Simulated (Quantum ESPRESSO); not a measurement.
# PrS (Fm-3m) in Quantum ESPRESSO: runs at scaled volumes

Single points of PrS at other volumes, in PBE.

Everything below comes from runs of Quantum ESPRESSO 7.5. Logs are shortened: lines on timing, memory, paths and dates and some standing lists are left out, and cuts for length are marked.

## Step 1: The crystal as given

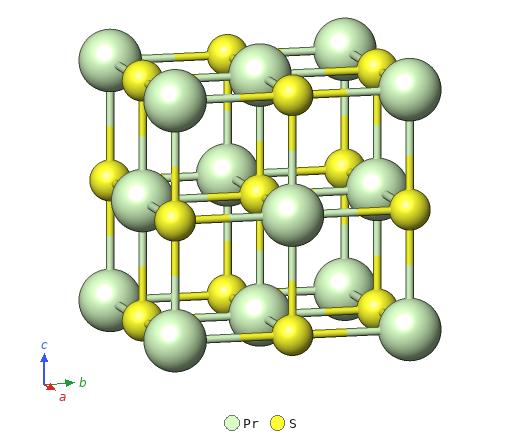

The structure, seen slightly off an axis (praseodymium light green, sulfur yellow).

## Step 2: Single point, PBE, collinear spin, ferromagnetic start, 22.14 Å³/atom

The input, pw.in:

```
&CONTROL
  calculation = 'scf'
  prefix = 'pwscf'
  outdir = './tmp'
  pseudo_dir = './pseudo'
  tprnfor = .true.
  tstress = .true.
  disk_io = 'nowf'
/
&SYSTEM
  ibrav = 0
  nat = 2
  ntyp = 2
  ecutwfc = 55
  ecutrho = 440
  nbnd = 19
  occupations = 'smearing'
  smearing = 'fd'
  degauss = 0.00367493
  nspin = 2
  starting_magnetization(1) = 0.1538
  starting_magnetization(2) = 0
/
&ELECTRONS
  conv_thr = 4d-10
  electron_maxstep = 120
  mixing_beta = 0.3
/
ATOMIC_SPECIES
Pr   140.9077 Pr.paw.z_13.atompaw.wentzcovitch.v1.2.upf
S     32.0600 s_pbe_v1.4.uspp.F.UPF
CELL_PARAMETERS angstrom
   0.0000000000    2.8080815392    2.8080815392
   2.8080815392    0.0000000000    2.8080815392
   2.8080815392    2.8080815392    0.0000000000
ATOMIC_POSITIONS crystal
Pr     0.0000000000    0.0000000000    0.0000000000
S      0.5000000000    0.5000000000    0.5000000000
K_POINTS automatic
8 8 8 0 0 0
```

Potentials or basis: SSSP 1.3 efficiency PBE.

Started as:

```
$ OMP_NUM_THREADS=1 pw.x -in pw.in > pw.out
```

pw.out:

```text
This program is part of the open-source Quantum ESPRESSO suite
     for quantum simulation of materials; please cite
         "P. Giannozzi et al., J. Phys.:Condens. Matter 21 395502 (2009);
         "P. Giannozzi et al., J. Phys.:Condens. Matter 29 465901 (2017);
         "P. Giannozzi et al., J. Chem. Phys. 152 154105 (2020);
     in publications or presentations arising from this work. More details at

     file Pr.paw.z_13.atompaw.wentzcovitch.v1.2.upf: wavefunction(s)  6S 0P 5D 0D 0F renormalized
     Message from routine setup:
     using ibrav=0 with symmetry is DISCOURAGED, use correct ibrav instead

     G-vector sticks info
     --------------------
     sticks:   dense  smooth     PW     G-vecs:    dense   smooth      PW
     Sum        1711     847    253                46367    16457    2733

     Using Slab Decomposition

     bravais-lattice index     =            0
     lattice parameter (alat)  =       7.5045  a.u.
     unit-cell volume          =     298.8517 (a.u.)^3
     number of atoms/cell      =            2
     number of atomic types    =            2
     number of electrons       =        19.00
     number of Kohn-Sham states=           19
     kinetic-energy cutoff     =      55.0000  Ry
     charge density cutoff     =     440.0000  Ry
     scf convergence threshold =      4.0E-10
     mixing beta               =       0.3000
     number of iterations used =            8  plain     mixing
     Exchange-correlation=  SLA  PW   PBX  PBC
                           (   1   4   3   4   0   0   0)

     celldm(1)=   7.504531  celldm(2)=   0.000000  celldm(3)=   0.000000
     celldm(4)=   0.000000  celldm(5)=   0.000000  celldm(6)=   0.000000

     crystal axes: (cart. coord. in units of alat)
               a(1) = (   0.000000   0.707107   0.707107 )
               a(2) = (   0.707107   0.000000   0.707107 )
               a(3) = (   0.707107   0.707107   0.000000 )

     reciprocal axes: (cart. coord. in units 2 pi/alat)
               b(1) = ( -0.707107  0.707107  0.707107 )
               b(2) = (  0.707107 -0.707107  0.707107 )
               b(3) = (  0.707107  0.707107 -0.707107 )

     PseudoPot. # 1 for Pr read from file:
     Pr.paw.z_13.atompaw.wentzcovitch.v1.2.upf
     Pseudo is Projector augmented-wave + core cor, Zval = 13.0
     Generated using ATOMPAW code
     Shape of augmentation charge: BESSEL
     Using radial grid of 1103 points,  8 beta functions with:
                l(1) =   0
                l(2) =   0
                l(3) =   1
                l(4) =   1
                l(5) =   2
                l(6) =   2
                l(7) =   3
                l(8) =   3
     Q(r) pseudized with 0 coefficients

     PseudoPot. # 2 for S  read from file:
     s_pbe_v1.4.uspp.F.UPF
     Pseudo is Ultrasoft + core correction, Zval =  6.0
     Generated by new atomic code, or converted to UPF format
     Using radial grid of  907 points,  6 beta functions with:
                l(1) =   0
                l(2) =   0
                l(3) =   1
                l(4) =   1
                l(5) =   2
                l(6) =   2
     Q(r) pseudized with  8 coefficients,  rinner =    1.300   1.300   1.300
                                                       1.300   1.300

     atomic species   valence    mass     pseudopotential
     Pr               13.00   140.90770     Pr( 1.00)
     S                 6.00    32.06000     S ( 1.00)

     Starting magnetic structure
     atomic species   magnetization
     Pr              0.154
     S               0.000

     48 Sym. Ops., with inversion, found

   Cartesian axes

     site n.     atom                  positions (alat units)
         1        Pr     tau(   1) = (   0.0000000   0.0000000   0.0000000  )
         2        S      tau(   2) = (   0.7071068   0.7071068   0.7071068  )

     number of k points=    29  Fermi-Dirac smearing, width (Ry)=  0.0037
                       cart. coord. in units 2pi/alat
        k(    1) = (   0.0000000   0.0000000   0.0000000), wk =   0.0019531
        k(    2) = (   0.0883883   0.0883883  -0.0883883), wk =   0.0156250
        k(    3) = (   0.1767767   0.1767767  -0.1767767), wk =   0.0156250
        k(    4) = (   0.2651650   0.2651650  -0.2651650), wk =   0.0156250
        k(    5) = (  -0.3535534  -0.3535534   0.3535534), wk =   0.0078125
        k(    6) = (   0.1767767   0.0000000   0.0000000), wk =   0.0117188
[... 21 lines left out ...]
        k(   28) = (  -0.7071068   0.1767767  -0.0000000), wk =   0.0234375
        k(   29) = (  -0.7071068   0.3535534   0.0000000), wk =   0.0117188

     Dense  grid:    46367 G-vectors     FFT dimensions: (  54,  54,  54)

     Smooth grid:    16457 G-vectors     FFT dimensions: (  36,  36,  36)

     Generating pointlists ...
     new r_m :   0.2917 (alat units)  2.1889 (a.u.) for type    1
     new r_m :   0.2917 (alat units)  2.1889 (a.u.) for type    2

     Initial potential from superposition of free atoms

     starting charge      18.9925, renormalised to      19.0000
     Starting wfcs are   36 randomized atomic wfcs

     Self-consistent Calculation

     iteration #  1     ecut=    55.00 Ry     beta= 0.30
     Davidson diagonalization with overlap
     ethr =  1.00E-02,  avg # of iterations =  2.2

     Threshold (ethr) on eigenvalues was too large:
     Diagonalizing with lowered threshold

     Davidson diagonalization with overlap
     ethr =  3.93E-04,  avg # of iterations =  4.3

     total energy              =    -532.72222121 Ry
     estimated scf accuracy    <       0.06218032 Ry

     total magnetization       =     2.21 Bohr mag/cell
     absolute magnetization    =     2.28 Bohr mag/cell

     iteration #  2     ecut=    55.00 Ry     beta= 0.30
     Davidson diagonalization with overlap
     ethr =  3.27E-04,  avg # of iterations =  1.9
[... 31 lines left out ...]
     total energy              =    -532.74654458 Ry
     estimated scf accuracy    <       0.00028472 Ry

     total magnetization       =     2.37 Bohr mag/cell
     absolute magnetization    =     2.45 Bohr mag/cell

     iteration #  6     ecut=    55.00 Ry     beta= 0.30
     Davidson diagonalization with overlap
     c_bands:  1 eigenvalues not converged
     c_bands:  1 eigenvalues not converged
     c_bands:  2 eigenvalues not converged
     c_bands:  2 eigenvalues not converged
     ethr =  1.50E-06,  avg # of iterations =  9.2

     total energy              =    -532.74760193 Ry
     estimated scf accuracy    <       0.00021455 Ry

     total magnetization       =     2.40 Bohr mag/cell
     absolute magnetization    =     2.48 Bohr mag/cell

     iteration #  7     ecut=    55.00 Ry     beta= 0.30
     Davidson diagonalization with overlap
     ethr =  1.13E-06,  avg # of iterations =  3.0
[... 84 lines left out ...]
     total magnetization       =     2.37 Bohr mag/cell
     absolute magnetization    =     2.44 Bohr mag/cell

     iteration # 16     ecut=    55.00 Ry     beta= 0.30
     Davidson diagonalization with overlap
     ethr =  9.65E-12,  avg # of iterations =  4.8

     Magnetic moment per site  (integrated on atomic sphere of radius R)
     atom   1 (R=0.292)  charge=  9.9167  magn=  2.1034
     atom   2 (R=0.292)  charge=  5.2865  magn= -0.0267

     End of self-consistent calculation

 ------ SPIN UP ------------

          k = 0.0000 0.0000 0.0000 (  2085 PWs)   bands (ev):

   -22.9808  -4.7905  -4.7905  -4.7905  -0.9778   9.9410   9.9410   9.9410
    13.1886  13.1886  13.1886  13.3489  13.3489  13.3489  13.4717  14.3089
    14.3089  14.3089  14.4235

          k = 0.0884 0.0884-0.0884 (  2055 PWs)   bands (ev):

   -22.9694  -5.0191  -4.8000  -4.8000  -0.6852   9.3731   9.6071   9.6071
    13.0229  13.0229  13.0285  13.1902  13.6373  13.6373  13.7282  14.0452
    14.0452  14.4677  15.5259
[... 103 lines left out ...]
          k = 0.0000-0.5303 0.5303 (  2065 PWs)   bands (ev):

   -22.8804  -5.4338  -5.4160  -5.0043  -0.2190   8.5638   9.0923   9.3029
    12.3236  12.9254  13.1770  13.2821  13.4259  13.6431  13.9005  14.1653
    16.9787  17.2788  17.8621

          k =-0.7071 0.0000 0.0000 (  2044 PWs)   bands (ev):

   -22.8789  -5.5400  -5.0867  -5.0867  -0.7541   9.4033   9.8542   9.8542
    11.0976  12.9538  13.1818  13.1818  13.5014  13.9052  13.9407  13.9407
    15.8904  17.8224  18.1305

          k = 0.3536 0.1768 0.0000 (  2054 PWs)   bands (ev):

   -22.9217  -5.5268  -4.9978  -4.8691  -0.0018   7.9032   8.9224   9.5040
    12.4571  12.9573  13.0547  13.1483  13.5600  13.6786  13.8542  14.2147
    15.7840  16.0672  16.6151
[... 25 lines left out ...]
          k = 0.0000-0.3536 0.5303 (  2064 PWs)   bands (ev):

   -22.8853  -5.5892  -5.2659  -4.9998   0.0490   8.0059   8.8124   9.2823
    12.8148  12.8221  13.1765  13.2855  13.4314  13.5919  13.8930  15.1755
    15.3219  17.2154  17.4233

          k =-0.7071 0.1768-0.0000 (  2064 PWs)   bands (ev):

   -22.8785  -5.4766  -5.1796  -5.1563  -0.4712   9.0177   9.3497   9.5226
    11.8951  12.9333  13.1883  13.2081  13.4675  13.7001  13.9039  14.0876
    16.7281  17.0028  18.1473

          k =-0.7071 0.3536 0.0000 (  2048 PWs)   bands (ev):

   -22.8782  -5.3196  -5.3196  -5.2656  -0.1763   8.2945   9.3139   9.3139
    12.7686  12.7686  13.1968  13.3432  13.3432  13.5975  13.9027  15.0460
    15.0460  17.4896  17.5413

 ------ SPIN DOWN ----------

          k = 0.0000 0.0000 0.0000 (  2085 PWs)   bands (ev):

   -21.9741  -4.0040  -4.0040  -4.0040  -0.9450  10.0440  10.0440  10.0440
    13.8272  13.8272  13.8272  14.2819  14.7739  15.2580  15.2580  15.2580
    15.2891  15.2891  15.2891

          k = 0.0884 0.0884-0.0884 (  2055 PWs)   bands (ev):

   -21.9617  -4.2811  -4.0132  -4.0132  -0.6102   9.4995   9.7050   9.7050
    13.6247  14.0276  14.0276  14.5461  14.7254  14.7254  15.2601  15.3380
    15.3380  15.3444  16.0231
[... 103 lines left out ...]
          k = 0.0000-0.5303 0.5303 (  2065 PWs)   bands (ev):

   -21.8646  -4.7371  -4.6703  -4.2291  -0.1611   8.7421   9.2036   9.4935
    13.0073  14.3998  14.6456  14.7366  14.7734  14.8718  15.2199  15.4796
    17.4840  17.9184  18.2630

          k =-0.7071 0.0000 0.0000 (  2044 PWs)   bands (ev):

   -21.8630  -4.8018  -4.3198  -4.3198  -0.7678   9.5922  10.0046  10.0046
    11.5482  14.5225  14.7668  14.7668  14.7729  14.9513  15.3849  15.3849
    16.2167  18.2499  18.7443

          k = 0.3536 0.1768 0.0000 (  2054 PWs)   bands (ev):

   -21.9096  -4.8536  -4.2253  -4.0838   0.1086   8.0471   9.0234   9.6596
    13.0442  14.5179  14.5734  14.6334  14.7433  14.8790  15.2322  15.4404
    16.2794  16.6801  17.1855
[... 25 lines left out ...]
          k = 0.0000-0.3536 0.5303 (  2064 PWs)   bands (ev):

   -21.8700  -4.9131  -4.5109  -4.2278   0.1371   8.1586   8.9390   9.4708
    13.9283  14.1367  14.6267  14.7648  14.7824  14.7966  15.2060  15.9912
    16.0740  17.6395  18.0154

          k =-0.7071 0.1768-0.0000 (  2064 PWs)   bands (ev):

   -21.8626  -4.7346  -4.4483  -4.3940  -0.4412   9.1459   9.5403   9.7071
    12.4169  14.4545  14.6697  14.7713  14.7740  14.9109  15.2352  15.4493
    17.1070  17.5659  18.5407

          k =-0.7071 0.3536 0.0000 (  2048 PWs)   bands (ev):

   -21.8622  -4.5679  -4.5679  -4.5628  -0.1077   8.4075   9.5065   9.5065
    13.8763  13.8763  14.6291  14.7697  14.8170  14.8170  15.1913  15.9239
    15.9239  17.8764  17.9403

     the Fermi energy is    13.1313 ev

!    total energy              =    -532.74863847 Ry
     estimated scf accuracy    <          3.6E-10 Ry
     smearing contrib. (-TS)   =      -0.00460896 Ry
     internal energy E=F+TS    =    -532.74402951 Ry

     The total energy is F=E-TS. E is the sum of the following terms:
     one-electron contribution =      -5.06019175 Ry
     hartree contribution      =      17.24150627 Ry
     xc contribution           =     -20.83011357 Ry
     ewald contribution        =    -104.57872421 Ry
     one-center paw contrib.   =    -419.51650625 Ry

     total magnetization       =     2.37 Bohr mag/cell
     absolute magnetization    =     2.44 Bohr mag/cell

     convergence has been achieved in  16 iterations

     Forces acting on atoms (cartesian axes, Ry/au):

     atom    1 type  1   force =     0.00000000    0.00000000   -0.00000000
     atom    2 type  2   force =     0.00000000    0.00000000   -0.00000000

     Total force =     0.000000     Total SCF correction =     0.000000

     Computing stress (Cartesian axis) and pressure

          total   stress  (Ry/bohr**3)                   (kbar)     P=       63.66
   0.00043276  -0.00000000  -0.00000000           63.66       -0.00       -0.00
  -0.00000000   0.00043276  -0.00000000           -0.00       63.66       -0.00
  -0.00000000  -0.00000000   0.00043276           -0.00       -0.00       63.66

=------------------------------------------------------------------------------=
   JOB DONE.
=------------------------------------------------------------------------------=
```

Wall time 1.7 min (1 thread of Intel Xeon Platinum 8488C (Sapphire Rapids), shared host); peak memory 0.52 GiB.

Results:

```yaml
Free_energy: -7248.4145 eV
Pressure: 6.4 GPa
Band_gap_on_the_k_mesh: none (metal or under the smearing width)
Net_moment: 2.37 μB per cell
Absolute_moment: 2.44 μB per cell
Site_moments: Pr +2.10; S -0.03 μB
Valence_electrons_inside_the_program's_atomic_spheres: Pr 9.92; S 5.29
```

Caveat: the magnetic or orbital state may not be the lowest; spin-orbit coupling is left out, which moves the levels of the heavy elements; without U or exact exchange the open f shell lies at the Fermi level, which spoils levels, moments and volumes.

## Step 3: Single point, PBE, collinear spin, ferromagnetic start, 22.61 Å³/atom

Changes to pw.in since step 2:

```diff
@@ -32,5 +32,5 @@
 CELL_PARAMETERS angstrom
-   0.0000000000    2.8080815392    2.8080815392
-   2.8080815392    0.0000000000    2.8080815392
-   2.8080815392    2.8080815392    0.0000000000
+   0.0000000000    2.8278574129    2.8278574129
+   2.8278574129    0.0000000000    2.8278574129
+   2.8278574129    2.8278574129    0.0000000000
 ATOMIC_POSITIONS crystal
```

Potentials or basis: SSSP 1.3 efficiency PBE.

Started as:

```
$ OMP_NUM_THREADS=1 pw.x -in pw.in > pw.out
```

Run time: 1.9 min. Hardware: 1 thread of Intel Xeon Platinum 8488C (Sapphire Rapids), shared host; peak memory 0.53 GiB.

The run converged. Its results:

| Property | Result |
| --- | --- |
| Free energy | -7248.4467 eV |
| Pressure | 4.6 GPa |
| Band gap on the k mesh | none (metal or under the smearing width) |
| Net moment | 2.41 μB per cell |
| Absolute moment | 2.48 μB per cell |
| Site moments | Pr +2.14; S -0.03 μB |
| Valence electrons inside the program's atomic spheres | Pr 9.96; S 5.32 |

Caveat: the magnetic or orbital state may not be the lowest; spin-orbit coupling is left out, which moves the levels of the heavy elements; without U or exact exchange the open f shell lies at the Fermi level, which spoils levels, moments and volumes.

## Step 4: Single point, PBE, collinear spin, ferromagnetic start, 23.08 Å³/atom

Changes to pw.in since step 3:

```diff
@@ -32,5 +32,5 @@
 CELL_PARAMETERS angstrom
-   0.0000000000    2.8278574129    2.8278574129
-   2.8278574129    0.0000000000    2.8278574129
-   2.8278574129    2.8278574129    0.0000000000
+   0.0000000000    2.8473604941    2.8473604941
+   2.8473604941    0.0000000000    2.8473604941
+   2.8473604941    2.8473604941    0.0000000000
 ATOMIC_POSITIONS crystal
```

Started as:

```
$ OMP_NUM_THREADS=1 pw.x -in pw.in > pw.out
```

It took 2 min on 1 thread of Intel Xeon Platinum 8488C (Sapphire Rapids), shared host; peak memory 0.55 GiB.

Results (log left out):

```
Free energy                                           : -7248.4690 eV
Pressure                                              : 3.0 GPa
Band gap on the k mesh                                : none (metal or under the smearing width)
Net moment                                            : 2.45 μB per cell
Absolute moment                                       : 2.52 μB per cell
Site moments                                          : Pr +2.17; S -0.03 μB
Valence electrons inside the program's atomic spheres : Pr 9.99; S 5.34
```

Caveat: the magnetic or orbital state may not be the lowest; spin-orbit coupling is left out, which moves the levels of the heavy elements; without U or exact exchange the open f shell lies at the Fermi level, which spoils levels, moments and volumes.
